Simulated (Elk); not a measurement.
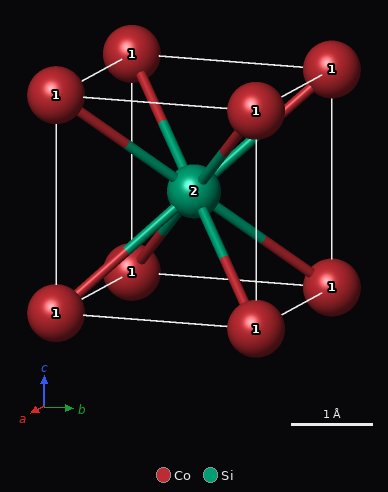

**Figure 1.** The structure (ball-and-stick view of the cell of the calculation, seen slightly off an axis; atoms are numbered from 1 in the order of the input).

## Run report: CoSi, single-point calculation

- system: CoSi (P4/mmm, 2 atoms in the cell)
- method: DFT, PBE, all-electron APW+lo, Dirac cores, scalar-relativistic bands (Elk 11.2.3 (patched build))

The structure derives from a Materials Project entry. The run did not end well. It belongs to a series of runs on one base structure; here: x and y stretched by -4 %, z held.

### Input (elk.in)
```
tasks
  0
  110
  115
  15

xctype
  20

rgkmax
  8.0

gmaxvr
  16.0

lmaxapw
  10

lmaxo
  7

lmaxi
  3

nrmtscf
  2.0

nempty
  8

epspot
  1e-06

epsengy
  1e-05

maxscl
  120

hmaxvr
  6.0

lradstp
  4

swidth
  0.002

reducebf
  0.5

spinpol
  .true.

tforce
  .true.

sppath
  './'

avec
  5.04572114027 0.00000000000 0.00000000000
  0.00000000000 5.04572114027 0.00000000000
  0.00000000000 0.00000000000 5.25595952111

atoms
  2
  'Co.in'
  1
  0.000000000000 0.000000000000 0.000000000000   0.000 0.000 -0.500
  'Si.in'
  1
  0.500000000000 0.500000000000 0.500000000000   0.000 0.000 0.000

ngridk
  12 12 12
```

Machine: 1 thread of Intel Xeon (Sapphire Rapids), 16 GiB of memory available, shared host.

Command:
```bash
OMP_NUM_THREADS=1 elk
```

### INFO.OUT (set-up, first and last loops)
```
┌─────────────────────────┐
│ Elk code version 11.2.3 │
└─────────────────────────┘

All units are atomic (Hartree, Bohr, etc.)

┌─────────────────────────────────────────────────┐
│ Ground-state run starting from atomic densities │
└─────────────────────────────────────────────────┘

Lattice vectors :
   5.045721140       0.000000000       0.000000000
   0.000000000       5.045721140       0.000000000
   0.000000000       0.000000000       5.255959521

Reciprocal lattice vectors :
   1.245250210       0.000000000       0.000000000
   0.000000000       1.245250210       0.000000000
   0.000000000       0.000000000       1.195440201

Unit cell volume      :    133.8130598
Brillouin zone volume :    1.853707058

Muffin-tin inner radius fraction :   0.1000000000E-01

Nuclei treated as point charges

Species : 1 (Co)
 parameters loaded from : Co.in
 name : cobalt
 nuclear charge    :   -27.00000000
 electronic charge :    27.00000000
 atomic mass :    107428.6517
 muffin-tin radius :    2.180000000
 number of radial points in muffin-tin :    997
 inner part over the whole radius :   0.9740448616E-02
 number on inner part of muffin-tin    :    713
 approximate nuclear radius :   0.7243775530E-04
 number of mesh points to nuclear radius :    365
 atomic positions (lattice), magnetic fields (Cartesian) :
  1 :   0.00000000  0.00000000  0.00000000    0.00000000  0.00000000 -0.50000000

Species : 2 (Si)
 parameters loaded from : Si.in
 name : silicon
 nuclear charge    :   -14.00000000
 electronic charge :    14.00000000
 atomic mass :    51196.73458
 muffin-tin radius :    2.000000000
 number of radial points in muffin-tin :    797
 inner part over the whole radius :   0.9919621417E-02
 number on inner part of muffin-tin    :    565
 approximate nuclear radius :   0.5963282101E-04
 number of mesh points to nuclear radius :    273
 atomic positions (lattice), magnetic fields (Cartesian) :
  1 :   0.50000000  0.50000000  0.50000000    0.00000000  0.00000000  0.00000000

Total number of atoms per unit cell :    2
Total muffin-tin volume :    76.90715996
 ratio of muffin-tin to unit cell volume :   0.5747358296

Spin treatment :
 spin-polarised
 global magnetic field (Cartesian) :    0.000000000       0.000000000       0.000000000
 collinear magnetisation in z-direction

Number of Bravais lattice symmetries :   16
Number of crystal symmetries         :   16
Crystal has inversion symmetry
Real symmetric eigensolver will be used

k-point grid :     12    12    12
k-point offset :    0.000000000       0.000000000       0.000000000
k-point set is reduced with full crystal symmetry group
Total number of k-points :      196

Muffin-tin radius times maximum |G+k| :    8.000000000
 using average radius
Maximum |G+k| for APW functions       :    3.827751196
Maximum (1/2)|G+k|²                   :    7.325839610
Maximum |G| for potential and density :    16.00000000
Constant for pseudocharge density :    9
 order of it for each species :   16  16
 order of it for pair densities of each species (exact exchange by exxq0 0: 17) :   14  12
Radial integration step length :    4

G-vector grid sizes :     27    27    27
Number of G-vectors :     9295

Maximum angular momentum used for
 APW functions            :   10
 outer part of muffin-tin :    7
 inner part of muffin-tin :    3

Total nuclear charge    :   -41.00000000
Total core charge       :    22.00000000
Total valence charge    :    19.00000000
Total excess charge     :    0.000000000
Total electronic charge :    41.00000000

Effective Wigner radius, rₛ :   0.9201854146

Number of empty states         :     16
Total number of valence states :     52
Total number of core states    :     22

Third-order local-orbitals added for an l without core states : T
Total number of local-orbitals :     36

Exchange-correlation functional :     20     0     0
 Perdew-Burke-Ernzerhof, Phys. Rev. Lett. 77, 3865 (1996)
 gradient requirement :    1
 generalised gradient approximation (GGA)

Smearing type :    3
 Fermi-Dirac
Smearing width :   0.2000000000E-02
Effective electronic temperature (K) :    631.5500496

Mixing type :    3
 Broyden mixing, J. Phys. A: Math. Gen. 17, L317 (1984)

Kohn-Sham potential initialised from atomic data

┌──────────────────────────────┐
│ Self-consistent loop started │
└──────────────────────────────┘

┌─────────────────┐
│ Loop number : 1 │
└─────────────────┘

Energies :
 Fermi                       :     0.38800146899273
 sum of occupied eigenvalues :     -958.38841129201
 electron kinetic            :      1705.2130751193
 core electron kinetic       :      1564.3557484957
 Coulomb                     :     -3308.3035324690
 Coulomb potential           :     -2553.4009680469
 nuclear-nuclear             :     -315.78897923097
 electron-nuclear            :     -3442.3961158480
 Hartree                     :      449.88156260994
 Madelung                    :     -2031.6030484456
 xc potential                :     -110.13372246751
 xc effective B-field        :    -0.31926573930703E-01
 external B-field            :      0.0000000000000
 exchange                    :     -78.973382459893
 correlation                 :     -1.8774359756806
 electron entropic           :    -0.28032897998738E-03
 total energy                :     -1683.9415561143
 (external B-field energy excluded from total)

Density of states at Fermi energy :    22.01569305
 (states/Hartree/unit cell)

Estimated indirect band gap :   0.2002725713E-03
 from k-point 179 to k-point 195
Estimated direct band gap   :   0.6590756601E-02
 at k-point 196

Charges :
 core                        :    22.00000000
 valence                     :    19.00000000
 interstitial                :    2.995473980
 muffin-tins (core leakage)
  species : 1 (Co)
   atom 1                    :    26.24450015     (  0.1561712115E-02)
  species : 2 (Si)
   atom 1                    :    11.76002587     (  0.4026489834E-02)
 total in muffin-tins        :    38.00452602
 total calculated charge     :    40.99420686
 total charge                :    41.00000000
 error                       :   0.5793139960E-02

Moments :
 interstitial                :  -0.1211500462
 muffin-tins
  species : 1 (Co)
   atom 1                    :    1.090621045
  species : 2 (Si)
   atom 1                    :  -0.7808481405E-01
 total in muffin-tins        :    1.012536231
 total moment                :   0.8913861849

┌─────────────────┐
│ Loop number : 2 │
└─────────────────┘

Energies :
 Fermi                       :     0.38939524780371
 sum of occupied eigenvalues :     -958.33770868994
 electron kinetic            :      1705.1129113877
 core electron kinetic       :      1564.5141931287
 Coulomb                     :     -3308.2501956530
 Coulomb potential           :     -2553.4617859215
 nuclear-nuclear             :     -315.78897923097
 electron-nuclear            :     -3442.2268490028
 Hartree                     :      449.76563258071
 Madelung                    :     -2031.5193026923
 xc potential                :     -109.95037884466
 xc effective B-field        :    -0.31962881415389E-01
 external B-field            :      0.0000000000000
 exchange                    :     -78.967219874615
 correlation                 :     -1.8774129439435
 electron entropic           :    -0.27702335220717E-03
 total energy                :     -1683.9821941073
 (external B-field energy excluded from total)

Density of states at Fermi energy :    21.67328015
 (states/Hartree/unit cell)

Estimated indirect band gap :   0.6158678145E-04
 from k-point 172 to k-point 179
Estimated direct band gap   :   0.6614219791E-02
 at k-point 196

Charges :
 core                        :    22.00000000
 valence                     :    19.00000000
 interstitial                :    2.998182914
 muffin-tins (core leakage)
  species : 1 (Co)
   atom 1                    :    26.23817911     (  0.1562455804E-02)
  species : 2 (Si)
   atom 1                    :    11.76363798     (  0.4022395086E-02)
 total in muffin-tins        :    38.00181709
 total calculated charge     :    40.99421051
 total charge                :    41.00000000
 error                       :   0.5789492847E-02

Moments :
 interstitial                :  -0.1207417356
 muffin-tins
  species : 1 (Co)
   atom 1                    :    1.091117522
  species : 2 (Si)
   atom 1                    :  -0.7787120025E-01
 total in muffin-tins        :    1.013246321
 total moment                :   0.8925045857

RMS change in Kohn-Sham potential (target) :    2.677636543     (  0.1000000000E-05)
Absolute change in total energy (target)   :   0.4063799302E-01 (  0.1000000000E-04)

[... loops left out ...]

┌─────────────────┐
│ Loop number : 7 │
└─────────────────┘

Energies :
 Fermi                       :     0.49560587496062
 sum of occupied eigenvalues :     -953.76878493728
 electron kinetic            :      1705.2575715420
 core electron kinetic       :      1564.4854458951
 Coulomb                     :     -3308.0232754884
 Coulomb potential           :     -2554.1936729469
 nuclear-nuclear             :     -315.78897923097
 electron-nuclear            :     -3440.9920877060
 Hartree                     :      448.75779144853
 Madelung                    :     -2030.9264390150
 xc potential                :     -104.83229360990
 xc effective B-field        :    -0.32474419404451E-03
 external B-field            :      0.0000000000000
 exchange                    :     -78.909118242498
 correlation                 :     -1.8777843147409
 electron entropic           :    -0.72539039986725E-03
 total energy                :     -1683.5533318941
 (external B-field energy excluded from total)

Density of states at Fermi energy :    56.68974787
 (states/Hartree/unit cell)

Estimated indirect band gap :   0.6868333006E-04
 from k-point 139 to k-point 92
Estimated direct band gap   :   0.3116382718E-02
 at k-point 51

Charges :
 core                        :    22.00000000
 valence                     :    19.00000000
 interstitial                :    2.995199168
 muffin-tins (core leakage)
  species : 1 (Co)
   atom 1                    :    26.14059371     (  0.1556385495E-02)
  species : 2 (Si)
   atom 1                    :    11.86420712     (  0.3738739814E-02)
 total in muffin-tins        :    38.00480083
 total calculated charge     :    40.99452923
 total charge                :    41.00000000
 error                       :   0.5470766471E-02

Moments :
 interstitial                :  -0.5272602389E-02
 muffin-tins
  species : 1 (Co)
   atom 1                    :  -0.1236565410
  species : 2 (Si)
   atom 1                    :   0.7700788952E-02
 total in muffin-tins        :  -0.1159557520
 total moment                :  -0.1212283544

RMS change in Kohn-Sham potential (target) :   0.3044546187E-02 (  0.1000000000E-05)
Absolute change in total energy (target)   :   0.1577220864     (  0.1000000000E-04)

┌─────────────────┐
│ Loop number : 8 │
└─────────────────┘
```

### File EVALCORE.OUT
```
Species :    1 (Co), atom :    1
 n =  1, l =  0, k =  1 :   -278.2227168
 n =  2, l =  0, k =  1 :   -32.26765841
 n =  2, l =  1, k =  1 :   -27.89086002
 n =  2, l =  1, k =  2 :   -27.34605233
 n =  3, l =  0, k =  1 :   -3.003659192

Species :    2 (Si), atom :    1
 n =  1, l =  0, k =  1 :   -64.96735754
 n =  2, l =  0, k =  1 :   -4.469372975
 n =  2, l =  1, k =  1 :   -2.869957264
 n =  2, l =  1, k =  2 :   -2.846197293
```

### File LINENGY.OUT
```
Species : 1 (Co), atom : 1
 APW functions :
  l = 0, energy derivative = 0 :   0.1500000000
  l = 1, energy derivative = 0 :   0.1500000000
  l = 2, energy derivative = 0 :   0.1500000000
  l = 3, energy derivative = 0 :   0.1500000000
  l = 4, energy derivative = 0 :   0.1500000000
  l = 5, energy derivative = 0 :   0.1500000000
  l = 6, energy derivative = 0 :   0.1500000000
  l = 7, energy derivative = 0 :   0.1500000000
  l = 8, energy derivative = 0 :   0.1500000000
  l = 9, energy derivative = 0 :   0.1500000000
  l = 10, energy derivative = 0 :   0.1500000000
 local-orbital functions :
  l.o. = 1, l = 0, energy derivative = 0 :   0.1500000000
  l.o. = 1, l = 0, energy derivative = 1 :   0.1500000000
  l.o. = 2, l = 1, energy derivative = 0 :   0.1500000000
  l.o. = 2, l = 1, energy derivative = 1 :   0.1500000000
  l.o. = 3, l = 2, energy derivative = 0 :   0.1500000000
  l.o. = 3, l = 2, energy derivative = 1 :   0.1500000000
  l.o. = 4, l = 1, energy derivative = 0 :   0.1500000000
  l.o. = 4, l = 1, energy derivative = 0 :   -1.655977085
  l.o. = 5, l = 2, energy derivative = 0 :   0.1500000000
  l.o. = 5, l = 2, energy derivative = 0 :   0.4616967578
  l.o. = 6, l = 2, energy derivative = 0 :   0.1500000000
  l.o. = 6, l = 2, energy derivative = 1 :   0.1500000000
  l.o. = 6, l = 2, energy derivative = 2 :   0.1500000000

Species : 2 (Si), atom : 1
 APW functions :
  l = 0, energy derivative = 0 :   0.1500000000
  l = 1, energy derivative = 0 :   0.1500000000
  l = 2, energy derivative = 0 :   0.1500000000
  l = 3, energy derivative = 0 :   0.1500000000
  l = 4, energy derivative = 0 :   0.1500000000
  l = 5, energy derivative = 0 :   0.1500000000
  l = 6, energy derivative = 0 :   0.1500000000
  l = 7, energy derivative = 0 :   0.1500000000
  l = 8, energy derivative = 0 :   0.1500000000
  l = 9, energy derivative = 0 :   0.1500000000
  l = 10, energy derivative = 0 :   0.1500000000
 local-orbital functions :
  l.o. = 1, l = 0, energy derivative = 0 :   0.1500000000
  l.o. = 1, l = 0, energy derivative = 1 :   0.1500000000
  l.o. = 2, l = 1, energy derivative = 0 :   0.1500000000
  l.o. = 2, l = 1, energy derivative = 1 :   0.1500000000
  l.o. = 3, l = 2, energy derivative = 0 :   0.3000000000
  l.o. = 3, l = 2, energy derivative = 1 :   0.3000000000
  l.o. = 4, l = 2, energy derivative = 0 :   0.3000000000
  l.o. = 4, l = 2, energy derivative = 1 :   0.3000000000
  l.o. = 4, l = 2, energy derivative = 2 :   0.3000000000
```

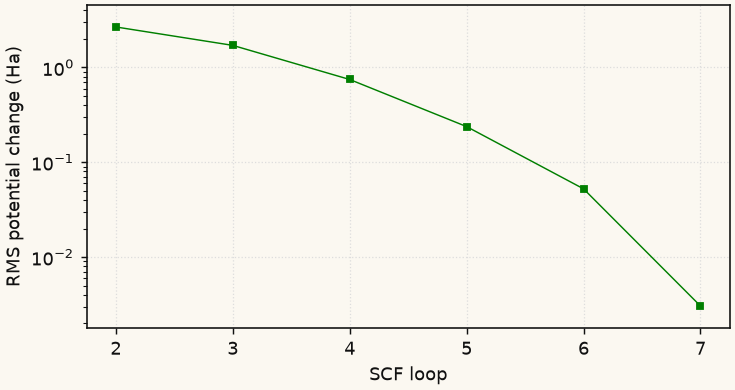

**Figure 2.** Convergence of the self-consistent field: RMS potential change against the SCF loop. The run ended after 7 loops.

### What the run reported

| quantity | value |
| --- | --- |
| outcome | stopped at the time limit |
| space group (tolerance 0.01 Å) | P4/mmm (123) |
| wall time | 2.2 min |
| peak memory | 0.1 GiB |

### What went wrong

The run was cut off by its time limit, so the output is incomplete.
